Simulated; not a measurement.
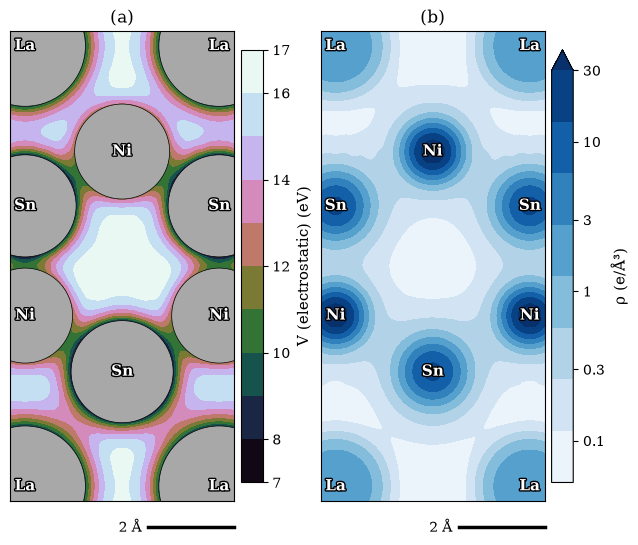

Figure. LaNi2Sn2. (a) electrostatic potential energy of an electron; (b) valence electron density on the (010) plane of the conventional cell. Grey discs cover the atomic cores in the potential map.

Space group P4/nmm; a structure from a database of computed crystals, not necessarily the ambient phase; computed without spin polarisation.

Theory: DFT PBE, scalar-relativistic, plane waves, PAW.

The density is the valence pseudo-density of a PAW calculation; it isn't the true density close to the nuclei.

### What does the map show?

Atoms in the plane: La, Ni and Sn.
Ni–Sn (2.55 Å): ρ is about 0.39 e/Å³ halfway.
La–Ni (3.33 Å): the density is about 0.13 e/Å³ at the midpoint.
Ni–Sn (2.58 Å): ρ is about 0.35 e/Å³ halfway.
La–Sn (3.48 Å): ρ at the midpoint is about 0.12 e/Å³.
La–Sn (3.71 Å): ρ is about 0.09 e/Å³ halfway.
Between the atoms the lowest density in this plane is 0.05 e/Å³.
Outside the cores the potential energy rises away from the atoms and is highest about 1.8 Å from the nearest atoms; its zero is arbitrary.

### Metal or insulator at this level of theory?

It is metallic or semimetallic at this level of theory: no gap opens.

Run time: the PBE cell relaxation behind this (10 atoms in its input) took 50 s (wall time) on 8 threads of Arm Neoverse V2, with a peak memory of 1.5 GiB. The command was `dft run input.yaml --threads 8 --pin off --max-ram 14336MiB --backend cpu --events-out ev --progress --plain --runs-dir out`. The host was shared, so the time is rough. The program was a development build.
